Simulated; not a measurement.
The structure in question:

```yaml
crystal:
  lattice:
    - [5.07832, 0.00000, 0.00000]
    - [-2.53916, 4.39795, 0.00000]
    - [0.00000, 0.00000, 2.92101]
  atoms:
    - { symbol: Ti, position: [0.66667, 0.33333, 0.50000] }
    - { symbol: Ti, position: [0.33333, 0.66667, 0.50000] }
    - { symbol: Ti, position: [0.00000, 0.00000, 0.00000] }
    - { symbol: O, position: [0.60847, 0.60847, 0.00000] }
    - { symbol: O, position: [0.39153, 0.00000, 0.00000] }
    - { symbol: O, position: [0.00000, 0.39153, 0.00000] }
```

Q: Work out the structure from the coordinates.

A: The material is TiO. The symmetry is that of P-62m (No. 189), on a primitive hexagonal lattice. Content of the cell: 3 Ti, 3 O (Z = 3). The numbers of neighbours within bonding distance are Ti 5 to 11 (mean 9.0) and O 5. Some metal-metal contacts may not be counted.

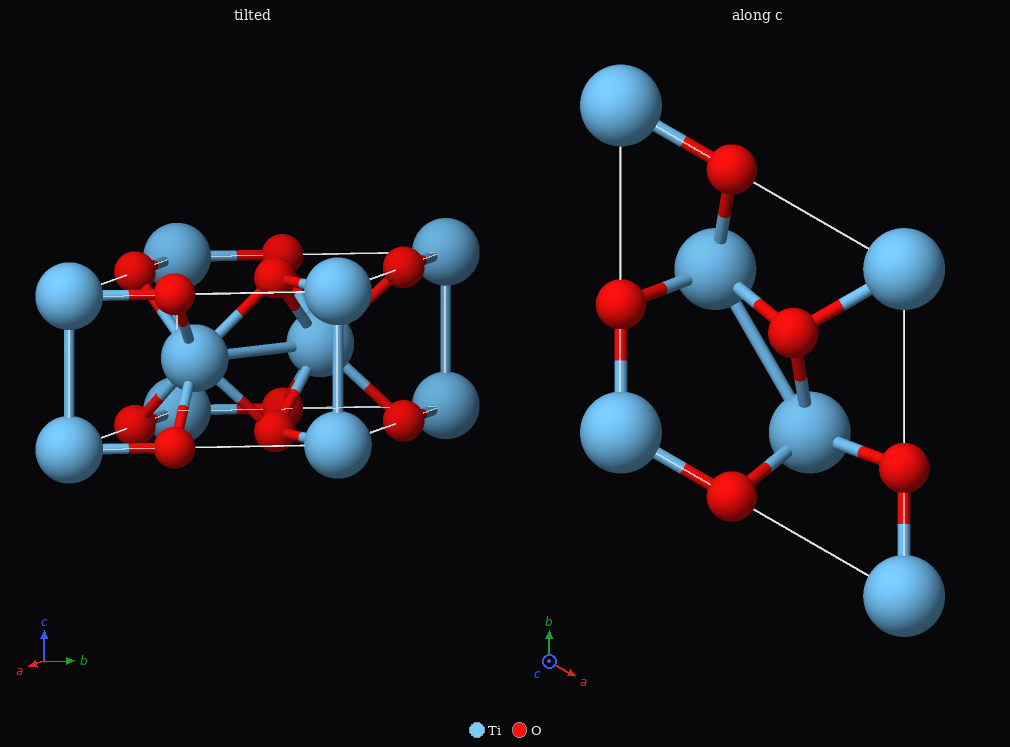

The figure gives a ball-and-stick picture of the atoms, viewed slightly off an axis and along the c axis. One conventional unit cell is framed, with atoms on its boundary repeated.

The initial geometry was a structure listed in the Materials Project. The cell was then strained or its atoms displaced on purpose. It was relaxed at fixed volume with DFT r2SCAN, scalar-relativistic, plane waves, PAW.

At this level of theory the cell isn't at rest (stretched, at -12 GPa), so its distances can differ from those at equilibrium, the more so the softer the solid.

Timing: a run of the r2SCAN fixed-volume relaxation behind this (6 atoms in its input) took 2.5 min (wall time) on one thread of Intel Xeon Platinum 8259CL (Skylake/Cascade Lake). Launch command: `dft run input.yaml --threads 1 --pin off --max-ram 2560MiB --backend cpu --events-out ev --progress --plain --runs-dir out`. The host was shared with other jobs. The program was a development build.
